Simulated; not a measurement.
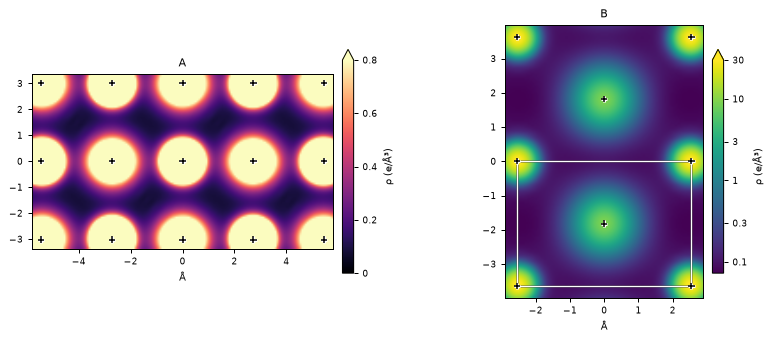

The valence electron density of 2 systems, each on a plane through atoms (crosses mark nuclei in the plane).

Computed with an electronic-structure code, DFT PBEsol, scalar-relativistic, plane waves, PAW.

System 1: YSe, the (110) plane of the conventional cell. Space group I4/mmm; changed on purpose from its base cell (strain +0.050 along x and y, -0.050 along z, atoms carried along); computed pressure about −3 GPa in this cell; computed without spin polarisation.

System 2: MgTl, the (010) plane of the conventional cell. Space group Cmmm; changed on purpose from its base cell (strain -0.0200 x Voigt [0, 0, 0, 0, 1, 0], atoms carried along); computed without spin polarisation.

```
Mg Tl
1.0
    -3.59865    0.00000   -3.59865
    -3.67135    0.00000    3.67135
     0.00000    3.63500    0.00000
Mg Tl
2 2
Direct
  0.50000 0.50000 0.00000
  0.00000 0.00000 0.00000
  0.50000 0.00000 0.50000
  0.00000 0.50000 0.50000
```

**Match each panel to its system.**

Panel A is system 1, YSe: the plane holds Y and Se. Y–Se (2.73 Å): ρ is about 0.31 e/Å³ halfway. Panel B is system 2, MgTl: the plane holds Mg and Tl. Mg–Tl (3.13 Å): the density is about 0.15 e/Å³ at the midpoint, with its minimum of 0.11 e/Å³ about 1.2 Å from Mg.

Of two timed runs behind this (PBEsol single point; inputs of 2 atoms), the shorter took 13 s of wall time and the longer 23 s, on one thread of Arm Neoverse V1. Launch command: `dft run input.yaml --threads 1 --pin off --max-ram 2560MiB --backend cpu --events-out ev --progress --plain --runs-dir out`. The hosts were shared, and the program was a development build.
